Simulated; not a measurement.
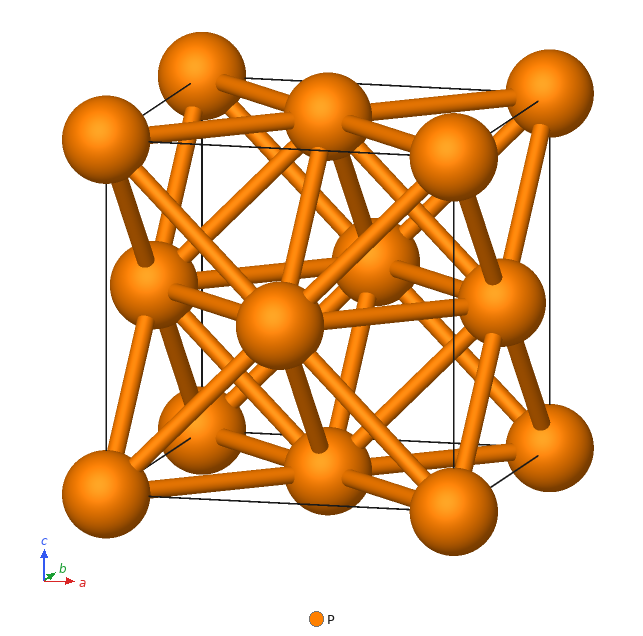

Ball-and-stick drawing of the structure, looking slightly off an axis. The lines enclose the conventional unit cell; boundary atoms appear with their images.

A stick is drawn for P–P up to 3.31 Å (cut-off distances).

How many atoms count towards one cell?

4 (phosphorus), counting shared atoms by their share.

What is the name of this structure type?

Face-centred cubic (Cu type).

How do the bonded atoms link up through the crystal?

The bonds build a three-dimensional framework.

Provenance: a structure listed in the Materials Project, with elements exchanged, so it need not be a known form of the compound. The cell was then strained or its atoms displaced on purpose. The program was used for an electronic-structure calculation on it.

At this level of theory the cell isn't at rest (stretched, at -10 GPa), so its distances can differ from those at equilibrium, the more so the softer the solid.

The PBE single point behind this took 4.5 s (wall time) on one thread (processor not recorded). The command was `dft run input.yaml --threads 1 --pin off --max-ram 1331MiB --backend cpu --events-out ev --progress --plain --runs-dir out`. The program was a development build.
